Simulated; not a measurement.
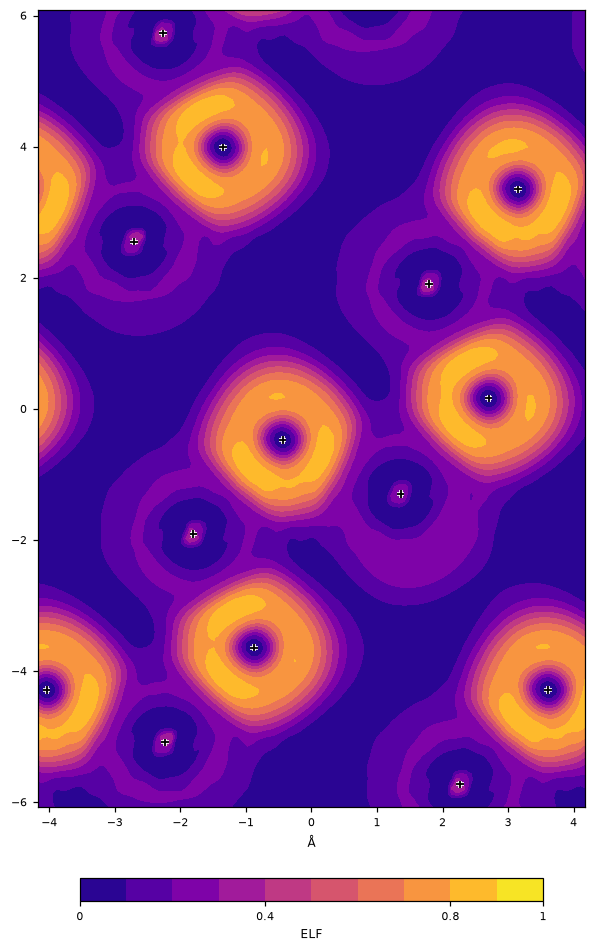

The electron localisation function on a plane through atoms (crosses mark nuclei in the plane).

These are results of an electronic-structure code, DFT PBE, scalar-relativistic, plane waves, PAW, not measurements.

Candidates:
A. Si₃₁Pb (cell with a defect), a = 9.47 Å, b = 9.47 Å, c = 9.47 Å, α = 109.47°, β = 109.47°, γ = 109.47°. 
B. Ga₁₈N₁₇ (cell with a defect), a = 7.65 Å, b = 7.65 Å, c = 7.65 Å, α = 78.22°, β = 78.22°, γ = 78.22°. Spin-polarised.
C. Ga₁₅SiO₂₄ (cell charge +1, with a compensating background) (cell with a defect), a = 7.64 Å, b = 7.76 Å, c = 8.52 Å, α = 72.52°, β = 75.43°, γ = 67.19°. 

Q: Which candidate gave the map?

A: Candidate B: Ga₁₈N₁₇ on the (101̄) plane of the calculation cell, which holds Ga and N. Ga–N (1.98 Å): the ELF peaks at about 0.85 in the valence shell of N, 0.7 Å from its nucleus, and is about 0.50 at the midpoint.

Timing: 3 timed runs behind this (PBE relaxation; inputs of 32 to 40 atoms) took 6.5 to 78 s of wall time each, on 8 threads of various Arm Neoverse and Intel Xeon processors. The hosts were shared with other jobs. The program was a development build.
